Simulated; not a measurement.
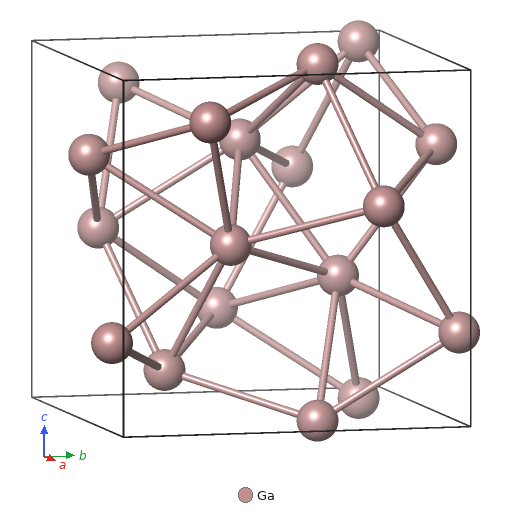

System: Ga, space group I-43d (No. 220). The picture shows the conventional cell.

The given structure:
```
Ga
1.0
    -3.05210    3.05210    3.05210
     3.05210   -3.05210    3.05210
     3.05210    3.05210   -3.05210
Ga
6
Direct
  0.25000 0.12500 0.87500
  0.12500 0.87500 0.25000
  0.75000 0.37500 0.62500
  0.87500 0.25000 0.12500
  0.62500 0.75000 0.37500
  0.37500 0.62500 0.75000
```

Method: third-order Birch-Murnaghan fit to density functional energies at scaled volumes of the given relaxed cell, shape and atoms relaxed at each volume (as far as symmetry leaves them free); energies count from the fitted minimum; plane waves with PAW datasets, Γ-centred k mesh. Level: PBE, no spin polarisation.

```csv
setting,value
wave cutoff,420 eV
k mesh,8×8×8
occupations,Gaussian
smearing width,0.1 eV
```

What does the calculation give for the energy above the minimum and pressure against volume? The volume takes the values 16.680, 17.248, 17.817, 18.386, 18.954, 19.523, 20.091, 20.850 Å³/atom.

A third-order Birch–Murnaghan fit gives V0 = 18.94 Å³/atom, B0 = 48.3 GPa and B′ = 4.9. The energy above the minimum is 52.5 meV/atom at volume 16.680 Å³/atom and 23.9 meV/atom at 20.850 Å³/atom; the lowest computed point is at volume 18.954 Å³/atom (0.0 meV/atom), in a single well. The pressure falls from 8.44 GPa at volume 16.680 Å³/atom to −3.63 GPa at 20.850 Å³/atom, and changes sign near 18.94 Å³/atom. The solid is metallic at every point.

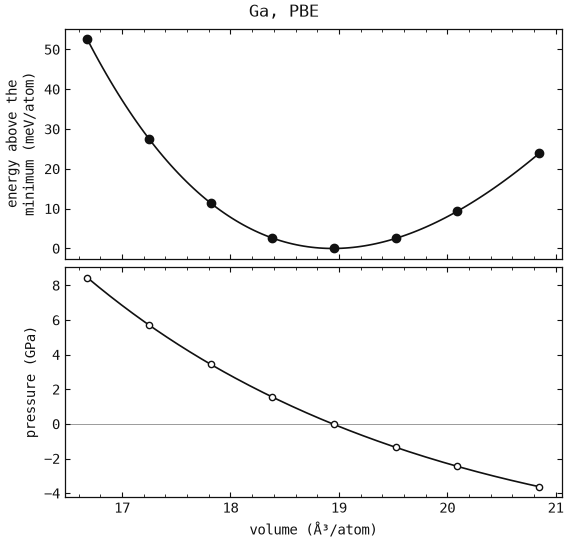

Wall time of the runs with 6 atoms in the input, where recorded: PBE single point (7 runs), 20 to 32 s each; PBE cell relaxation, 1.9 min. They ran on one thread of Intel Xeon at 2.5 GHz (Skylake/Cascade Lake). Launch command: `dft run input.yaml --threads 1 --pin off --max-ram 2560MiB --backend cpu --events-out ev --progress --plain --runs-dir out`. This isn't a like-for-like benchmark. The hosts were shared, and the program was a development build.
